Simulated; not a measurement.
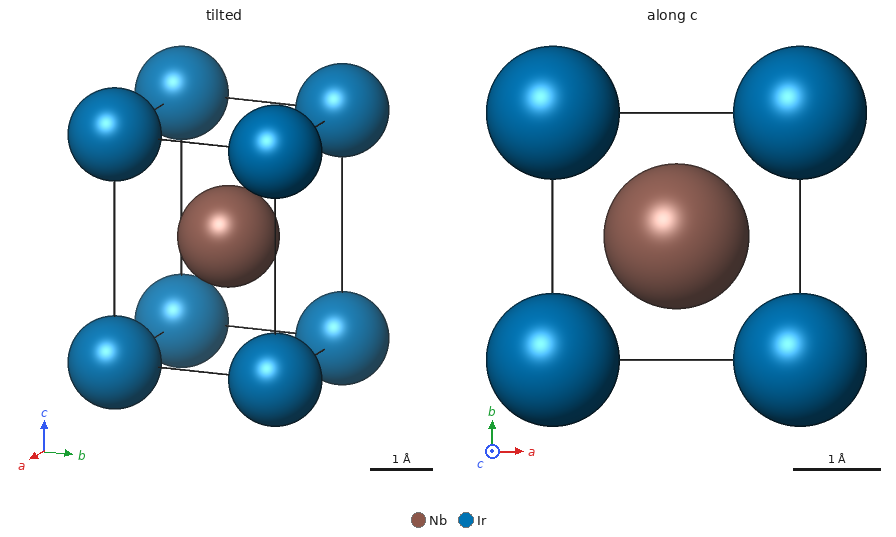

A spheres-only rendering, viewed slightly off an axis and along the c axis. The frame is the conventional unit cell; atoms at its boundary are shown with their periodic copies.

- The compound is NbIr.
- It belongs to space group P4/mmm (No. 123) and has a primitive tetragonal lattice.
- The structure is of the kind named CuAu (L1₀) type.
- One cell contains 1 Nb, 1 Ir, 2 atoms in all.
- The Nb atoms are each bonded to eight Ir and four Nb in a cuboctahedral arrangement (about 2.8 Å to Ir, 2.8 Å to Nb). The coordination shell of Ir holds eight Nb and four Ir in a cuboctahedral arrangement (about 2.8 Å to Nb, 2.8 Å to Ir).

Starting structure: a structure as deposited in the Crystallography Open Database. Earlier steps of the study may have refined or changed the cell and positions. It went into a calculation with the program.

Time and hardware: the PBEsol single point behind this (2 atoms in its input) took 0.48 s of wall time on 2 threads of Intel Xeon 6975P-C (Granite Rapids), with a peak memory of 0.35 GiB. The host was shared, and the program was a development build.
